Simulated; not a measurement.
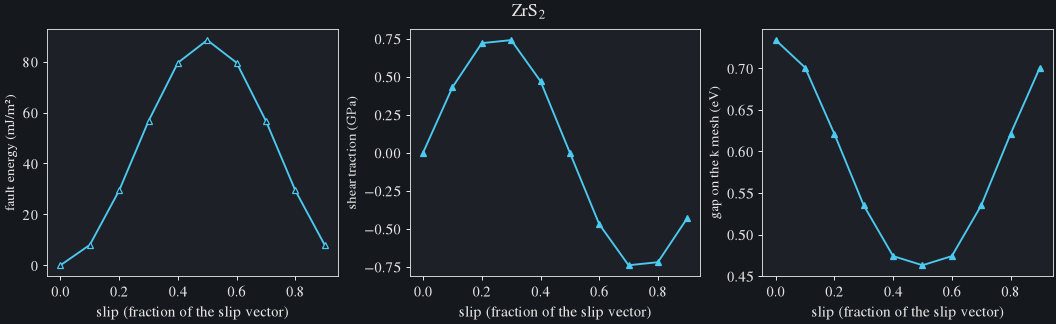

The plot gives the computed fault energy, shear traction and gap on the k mesh against slip for ZrS₂, space group P-3m1 (No. 164).

Cell as given: a = 3.630 Å, b = 3.630 Å, c = 11.700 Å, α = 90.00°, β = 90.00°, γ = 60.00°; 6 atoms.

Calculation: rigid slide of a crystal across a plane by tilting cell vector c, one fault a cell, unrelaxed, by plane-wave density functional theory with PAW datasets, free energies less that of the undisturbed cell; scalar-relativistic. Level: PBEsol, no spin polarisation.

- wave cutoff: 420 eV
- k mesh: 8×8×3
- occupations: Gaussian
- smearing width: 0.05 eV
- k shift: (0, 0, 0) (mesh steps)
- start: as given
- height of the cut: 0 (fraction of cell vector c)
- slip vector: (1, 0) (multiples of cell vectors a and b)

The points at slip 0.6, 0.7, 0.8 and 0.9 follow from computed ones by symmetry.

Give the values behind the plot as a table.

| slip (fraction of the slip vector) | fault energy (mJ/m²) | shear traction (GPa) | gap on the k mesh (eV) |
| --- | --- | --- | --- |
| 0.0 | 0.0 | 0.00 | 0.734 |
| 0.1 | 8.0 | 0.43 | 0.701 |
| 0.2 | 29.4 | 0.72 | 0.621 |
| 0.3 | 56.7 | 0.74 | 0.535 |
| 0.4 | 79.6 | 0.47 | 0.474 |
| 0.5 | 88.5 | 0.00 | 0.463 |
| 0.6 | 79.6 | −0.47 | 0.474 |
| 0.7 | 56.7 | −0.74 | 0.535 |
| 0.8 | 29.4 | −0.72 | 0.621 |
| 0.9 | 8.0 | −0.43 | 0.701 |

Caveats: odd k mesh can miss points on the zone edge; reference crystal is not relaxed.

Cost: 6 of the runs behind this (PBEsol single point; inputs of 6 atoms) took 4.4 to 12 s of wall time each (median 12 s), on 2 threads of Arm Neoverse V1. Launch command: `dft run input.yaml --threads 2 --pin off --max-ram 5120MiB --backend cpu --events-out ev --progress --plain --runs-dir out`. The hosts were shared, so the times are rough. The program was a development build.
